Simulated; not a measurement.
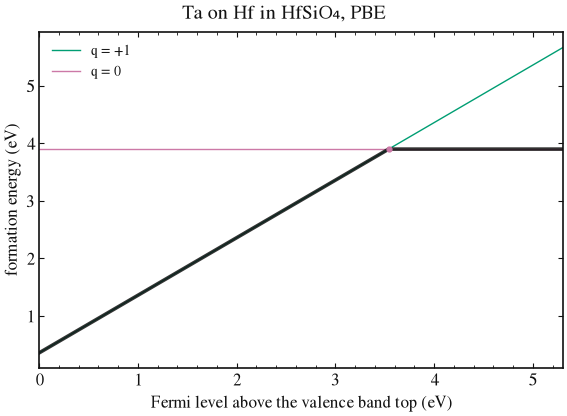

The picture above shows the formation energy of each charge state against the Fermi level for Ta on Hf in HfSiO₄. The thick line follows the lowest charge state; the axis spans the host's computed gap.

Cell as given: a = 5.579 Å, b = 5.579 Å, c = 5.579 Å, α = 106.90°, β = 106.90°, γ = 114.76°; 12 atoms.

Computed with an electronic-structure code: plane-wave DFT with PAW datasets, no spin-orbit coupling: charge states of a defect in a supercell, each relaxed, energies with the Fermi level at the host's valence band top, point-charge and alignment terms added, levels over that top; states with a carrier in a band of the host get no energy and no level, and a charge is named only where none of them lies lower; host gap over the whole zone. Level: PBE.

host atoms in supercell 36; wave cutoff 420 eV; k mesh 2×2×2; k shift (0, 0, 0) (mesh steps); xc grid 2; gaussian smearing 0.02 eV; start displacement 0 Å; electrons started on no chosen atoms; host gap 5.309 eV.

Where do the charge transition levels lie?

The stable charge changes at 3.54 eV (+1/0) above the valence band top.

Which charge is stable in p-type, intrinsic and n-type conditions?

Of the charges run, the lowest is +1 at the valence band top, +1 at mid-gap and 0 at the conduction band bottom, 5.31 eV higher.

What is the formation energy at mid-gap?

With the Fermi level at mid-gap the formation energy is 3.0 eV against the elements' standard states.

Caveats: no random start, atoms held to the supercell's symmetry; small supercell.

Wall times with 36 atoms in the input: PBE single point, 4 s; PBE relaxation (2 runs), 20 to 53 s each. They ran on 8 threads of Arm Neoverse V1. Launch command: `dft run input.yaml --threads 8 --pin off --max-ram 16384MiB --backend cpu --events-out ev --progress --plain --runs-dir out`. Each time covers all that its run computed. The machines were shared with other jobs. The program was a development build.
